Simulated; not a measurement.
Band-structure calculation, with input and output: LaAs

- system: LaAs (2 atoms in the cell)
- method: DFT, PBEsol, all-electron LAPW, scalar-relativistic, no spin polarisation

The structure derives from an entry of the Crystallography Open Database. Figures and captions count atoms from 1; the log counts them from 0 in places.

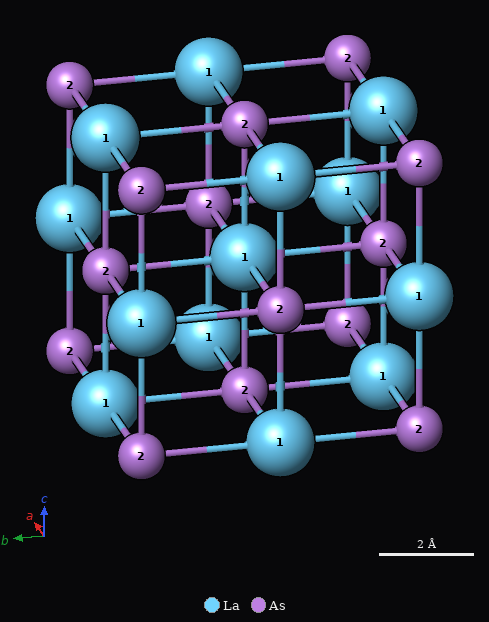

*The structure as given in the input (ball-and-stick view of the cell 4 times as large as that of the calculation, set on its symmetry axes, seen at an oblique angle; atoms are numbered from 1 in the order of the input).*

**Results in brief**

| quantity | value |
| --- | --- |
| outcome | converged |
| space group (tolerance 0.01 Å) | Fm-3m (225) |
| electrons in bands (core shells apart) | 52 |
| free energy | −292503.3075 eV |
| Fermi energy | 11.982 eV |
| pressure | −1.34 GPa |
| electronic character | metal |
| largest force (length of the vector) | under 0.001 eV/Å |
| hardware | 1 thread of Arm Neoverse V1, 24 GiB of memory available, shared host |
| wall time | 20 s |
| peak memory | 0.32 GiB |

**Input file**
```yaml
crystal:
  lattice:
    - [0.0, 3.0755, 3.0755]
    - [3.0755, 0.0, 3.0755]
    - [3.0755, 3.0755, 0.0]
  atoms:
    - { symbol: La, position: [0.5, 0.5, 0.5] }
    - { symbol: As, position: [0.0, 0.0, 0.0] }
kpoints:
  mp_grid: { grid: [10, 10, 10] }
  band_path:
    path:
      - [0.0, 0.0, 0.0]
      - [0.5, 0.0, 0.5]
      - [0.625, 0.25, 0.625]
      - [0.375, 0.375, 0.75]
      - [0.0, 0.0, 0.0]
      - [0.5, 0.5, 0.5]
      - [0.5, 0.25, 0.75]
      - [0.5, 0.0, 0.5]
    npoints: 14
scf:
  occupations: { method: fermi_dirac, width: 0.05 }
hamiltonian:
  xc: pbesol
  pseudopotentials: { kind: all_electron, lapw: { basis_error: 0.001 } }
output:
  forces: true
  stress: true
  eigenvalues: true
  populations: true
```

Launch command:
```bash
dft run input.yaml --threads 1 --pin off --max-ram 2048MiB --backend cpu --events-out ev --progress --plain --runs-dir out
```

**The program's output**
```
La: projections on atomic orbitals take those of the free atom 1s2 2s2 2p6 3s2 3p6 3d10 4s2 4p6 4d10 4f0 5s2 5p6 5d1 6s2, of charge +0.00 (hamiltonian.pseudopotentials.projection_atoms)
As: projections on atomic orbitals take those of the free atom 1s2 2s2 2p6 3s2 3p6 3d10 4s2 4p3, of charge +0.00 (hamiltonian.pseudopotentials.projection_atoms)
LAPW: plane waves up to 6.692 Å⁻¹, error target 1.0e-3 eV per atom; small_component_spin mean_spin; As in spheres of 1.517 Å, 23 of its electrons in bands, Dirac shells []; La in spheres of 1.559 Å, 29 of its electrons in bands, Dirac shells [] (how accurate: hamiltonian.pseudopotentials.lapw.basis_error, Limitations)
Engine: dft, aarch64-unknown-linux-gnu
Pseudopotentials: kind: all_electron
Pseudopotential: La, LAPW, valence charge 29, lapw/all_electron/scalar/gaussian/La, Koelling and Harmon's equation, gaussian nucleus
Pseudopotential: As, LAPW, valence charge 23, lapw/all_electron/scalar/gaussian/As, Koelling and Harmon's equation, gaussian nucleus
Functional definition: PBEsol
  exchange = pbesol_x
  correlation = pbesol_c
Crystal: 2 atoms, lattice volume = 58.180 Å³
Basis set: ecut = 170.60343068381718 eV, 283 PW (Γ), exchange–correlation at level 2
Bands: 32, of which v1, the nominal top of the filled ones, is band 26 counted from 1 (25 counted from 0)
Symmetry: 48 space group operations
Space group: Fm-3m (ITA 225), of the structure as read, at distance tolerance 3.9e-5 Å
k-points: 47 of 1000
Non-local potential: La, projectors of the file, none
Non-local potential: As, projectors of the file, none
Initial density: superposition of atomic densities (chi_scale 0.1, normalization cell, long waves kept (reshape's long-wave potential 0.00 eV rms))
Initial wavefunctions: plane waves of lowest kinetic energy (no species holds an atomic orbital)
Functional: x = pbesol(κ = 0.804, μ = 0.12345679012345678), c = pbesol(β = 0.046)
iter 1 solved again at ethr=1.41e-3 eV; its pass at ethr=1.00e-1 eV (dr2=7.33e-1 eV) is discarded
SCF iter   1: F=—  HF=-292503.493918 eV  |F-HF|=—  |Δ(HF+E_count)|=         —  Δρ=2.39e-2  dr2=7.33e-1  ethr=1.41e-3  ⟨swp⟩=2.0  Hψ=9472  notcnv=0
preconditioner: auto → none  [insulator: Δε(μ)=0.131 eV  Ē_g=11.291 eV  σ=0.050 eV  W_gap=0.57  n_scr=14 (ndim 8)  ℏωp=18.2 eV  f_vac=0.000  D(μ)=0.06/eV (n_scr^D=0)  ε∞_Penn≈3.6]
iter 2 solved again at ethr=4.13e-5 eV; its pass at ethr=1.41e-3 eV (dr2=2.15e-2 eV) is discarded
SCF iter   2: F=—  HF=-292503.335238 eV  |F-HF|=—  |Δ(HF+E_count)|=   1.59e-1  Δρ=5.57e-3  dr2=2.14e-2  ethr=4.13e-5  ⟨swp⟩=2.0  Hψ=8154  notcnv=0
SCF iter   3: F=—  HF=-292503.309676 eV  |F-HF|=—  |Δ(HF+E_count)|=   2.56e-2  Δρ=4.48e-3  dr2=2.28e-2  ethr=4.12e-5  ⟨swp⟩=2.9  Hψ=5011  notcnv=0
SCF iter   4: F=—  HF=-292503.307879 eV  |F-HF|=—  |Δ(HF+E_count)|=         —  Δρ=2.13e-3  dr2=5.10e-3  ethr=4.12e-5  ⟨swp⟩=2.0  Hψ=4605  notcnv=0
the basis was enlarged: its passes take 140.8 KiB over the memory plan, 1 of 1 planned eigensolver slots
SCF iter   5: F=—  HF=-292503.307536 eV  |F-HF|=—  |Δ(HF+E_count)|=   3.43e-4  Δρ=4.91e-4  dr2=2.57e-4  ethr=9.80e-6  ⟨swp⟩=2.0  Hψ=4610  notcnv=0
SCF iter   6: F=—  HF=-292503.307538 eV  |F-HF|=—  |Δ(HF+E_count)|=   2.17e-6  Δρ=6.67e-5  dr2=3.79e-6  ethr=4.95e-7  ⟨swp⟩=2.0  Hψ=4612  notcnv=0
SCF iter   7: F=-292503.307539 eV  HF=-292503.307539 eV  |F-HF|=3.84e-8  |Δ(HF+E_count)|=   2.23e-7  Δρ=6.41e-6  dr2=1.59e-8  ethr=7.29e-9  ⟨swp⟩=2.1  Hψ=4616  notcnv=0
SCF 1 converged in 7 iterations: F = -292503.307539 eV  dr2 = 1.59e-8
```

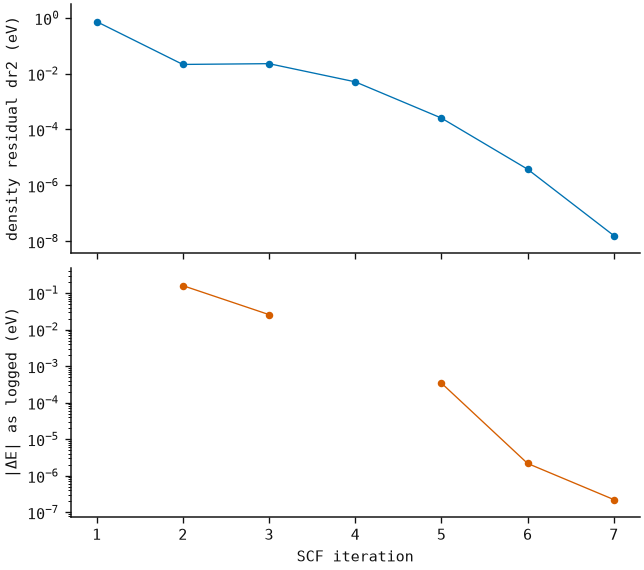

*Convergence of the self-consistent field: density residual dr2 and size of the energy change against the SCF iteration.*

The residual falls almost steadily, with no more than small rises.

```
NSCF: frozen V_eff on 99 k-points
SCF converged after 7 iterations
Free energy (F): -292503.307539 eV
Harris-Foulkes:  -292503.307539 eV  (|F-HF|=3.84e-8)
Internal energy: -292503.305776 eV  (E = F + TS)
E sigma→0 (E₀):  -292503.306657 eV
Entropy (-TS):   -0.001763 eV (-0.881 meV/atom)
Fermi energy:    11.982180 eV
--- Per-component energies (eV) ---
  E_band       = -3660.815808
  E_kinetic    = 309562.433829
  E_xc         = -7699.474541
  E_electrostatic = -594366.265064  (all electrons and nuclei)
  E_smearing   = -0.001763  (= −TS)
  E_closure    = 0.000000  (closes the sum)
  E_atoms      = -292489.817313  (free atoms, spherical and without spin; not in F)
  Σ components = -292503.307539   (vs F -292503.307539, Δ=0.00e0)
  Basis errors (estimates in eV, not in F): energy 3.8e-4 per atom: plane waves 3.4e-4 (1.9e-4 summed), levels above the bands 2.4e-25, relativity 2.6e-9, radial functions 4.2e-5, core shells 8.7e-11; eigenvalues (radial functions only) 1.4e-6; not estimated: angular momenta, meshes, grids; target (lapw.basis_error) 1.0e-3; muffin-tin radii As 1.517 Å, La 1.559 Å
--- Forces (eV/Å), atoms counted from 1 ---
  atom   1  La     0.00000000     0.00000000     0.00000000
  atom   2  As    -0.00000000     0.00000000     0.00000000
  max |Σ_I F_I| component: 3.71e-30 eV/Å
--- Stress (GPa, compression-positive) ---
       -1.341638      -0.000000      -0.000000
       -0.000000      -1.341638       0.000000
       -0.000000       0.000000      -1.341638
  P = ⅓ Tr σ = -1.3416 GPa (-13.416 kbar)
--- Band table (eV; the first three rows and the last of 47) ---
  k-point 0: bands = ["-246.4490", "-180.1352", "-180.1352", "-180.1352", "-171.1908", "-114.7510", "-114.7510", "-114.7510", "-84.2896", "-84.2896", "-84.2896", "-84.2680", "-84.2680", "-22.0115", "-22.0115", "-21.9998", "-21.9998", "-21.9998", "-20.0086", "-3.5514", "-3.5514", "-3.5514", "2.1096", "12.1071", "12.1071", "12.1071", "13.6216", "13.6216", "13.6216", "14.3538", "14.5268", "14.5268"]
  k-point 1: bands = ["-246.4490", "-180.1352", "-180.1352", "-180.1352", "-171.1908", "-114.7510", "-114.7510", "-114.7510", "-84.2896", "-84.2896", "-84.2896", "-84.2680", "-84.2680", "-22.0115", "-22.0115", "-21.9998", "-21.9998", "-21.9998", "-20.0050", "-3.6177", "-3.5546", "-3.5546", "2.2328", "11.5724", "11.7990", "11.7990", "13.6154", "13.7520", "13.7520", "14.4908", "14.6230", "14.6230"]
  k-point 2: bands = ["-246.4490", "-180.1352", "-180.1352", "-180.1352", "-171.1908", "-114.7510", "-114.7510", "-114.7510", "-84.2896", "-84.2896", "-84.2896", "-84.2680", "-84.2680", "-22.0116", "-22.0116", "-21.9998", "-21.9997", "-21.9997", "-19.9954", "-3.7819", "-3.5630", "-3.5630", "2.5551", "10.5899", "11.2284", "11.2284", "13.6451", "14.0473", "14.0473", "14.6736", "14.7011", "14.7011"]
  k-point 46: bands = ["-246.4490", "-180.1352", "-180.1352", "-180.1352", "-171.1908", "-114.7510", "-114.7510", "-114.7510", "-84.2896", "-84.2896", "-84.2896", "-84.2680", "-84.2680", "-22.0154", "-22.0115", "-21.9997", "-21.9995", "-21.9992", "-19.9532", "-3.8862", "-3.8077", "-3.7654", "2.7978", "10.3758", "10.8222", "10.9112", "13.6364", "14.3120", "14.6500", "14.6756", "14.7280", "14.7972"]
--- Löwdin populations: 2 sites ---
  site symbol       q [e]
     0     La     56.5590
     1     As     33.4168
  spilling = 0.000269 (of n_electrons = 90.000000)
```

**File populations.tsv**
```
# site	symbol	l	j	q
# orbitals = lowdin
# n_electrons = 90.000000
# spilling = 0.000269
# projection_atom_La: 1s2 2s2 2p6 3s2 3p6 3d10 4s2 4p6 4d10 4f0 5s2 5p6 5d1 6s2
# projection_atom_As: 1s2 2s2 2p6 3s2 3p6 3d10 4s2 4p3
0	La	0_1S	-	2.000000
0	La	0_2S	-	1.999984
0	La	0_3S	-	1.999789
0	La	0_4S	-	1.997572
0	La	0_5S	-	1.959790
0	La	0_6S	-	0.429333
0	La	1_2P	-	6.000000
0	La	1_3P	-	5.999996
0	La	1_4P	-	5.999828
0	La	1_5P	-	5.972850
0	La	2_3D	-	9.999999
0	La	2_4D	-	9.999892
0	La	2_5D	-	2.025873
0	La	3_4F	-	0.174050
1	As	0_1S	-	1.999990
1	As	0_2S	-	1.999496
1	As	0_3S	-	1.989361
1	As	0_4S	-	1.576323
1	As	1_2P	-	5.999992
1	As	1_3P	-	5.997945
1	As	1_4P	-	3.855951
1	As	2_3D	-	9.997784
```

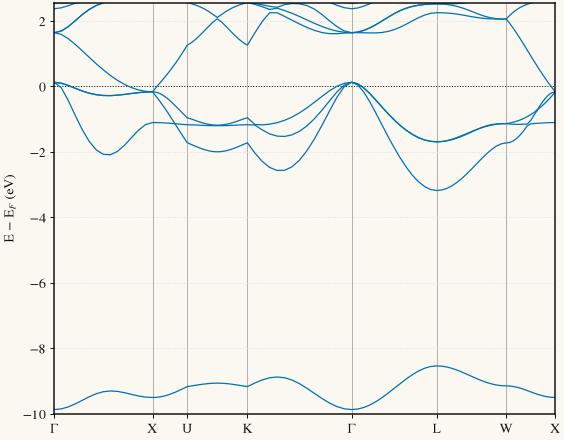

*Band structure along Γ–X–U–K–Γ–L–W–X, with energies from the Fermi level.*

Bands cross the Fermi level: a metal at this level of theory.
